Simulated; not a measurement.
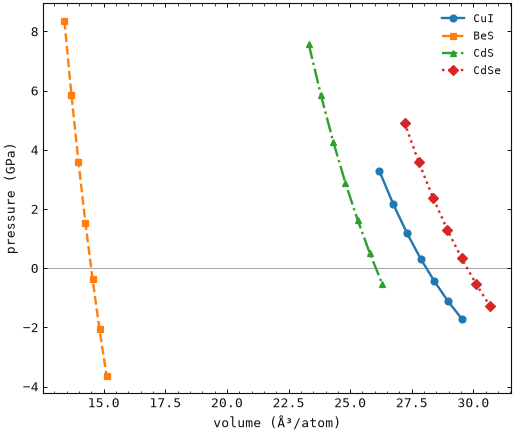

**Figure.** Pressure against volume, with one curve for each compound, for BeS, CdS, CdSe and CuI (all in space group F-43m (No. 216)).

Settings that differ: CuI: k mesh 8×8×8; BeS: k mesh 9×9×9; CdS: k mesh 8×8×8; CdSe: k mesh 8×8×8.

The fitted equilibrium volumes, smallest first, are BeS 14.488, CdS 26.035, CuI 28.087, CdSe 29.741 Å³/atom. The fitted bulk moduli, smallest first, are CuI 39.0, CdSe 44.8, CdS 53.4, BeS 92.8 GPa. For CuI, the pressure falls from 3.28 GPa at volume 26.19 Å³/atom to −1.71 GPa at 29.53 Å³/atom, and changes sign near 28.09 Å³/atom. For BeS, the pressure falls from 8.36 GPa at volume 13.40 Å³/atom to −3.63 GPa at 15.12 Å³/atom, and changes sign near 14.49 Å³/atom. For CdS, the pressure falls from 7.57 GPa at volume 23.32 Å³/atom to −0.52 GPa at 26.30 Å³/atom, and changes sign near 26.04 Å³/atom.

Calculation: all-electron LAPW DFT, no spin polarisation; energies at scaled volumes of the given cell, shape and fractions fixed, counted from the fit's minimum, third-order Birch-Murnaghan fit. Level: PBE.

| setting | value |
| --- | --- |
| occupations | Fermi–Dirac |
| smearing width | 0.05 eV |
| potentials | all electron LAPW, scalar relativistic |

Time and hardware: 4 timed runs behind this (PBE equation of state; inputs of 2 atoms) took 53 s to 2.7 min of wall time each, on one thread of various AMD EPYC and Arm Neoverse processors. The hosts were shared, so the times are rough. The program was a development build.
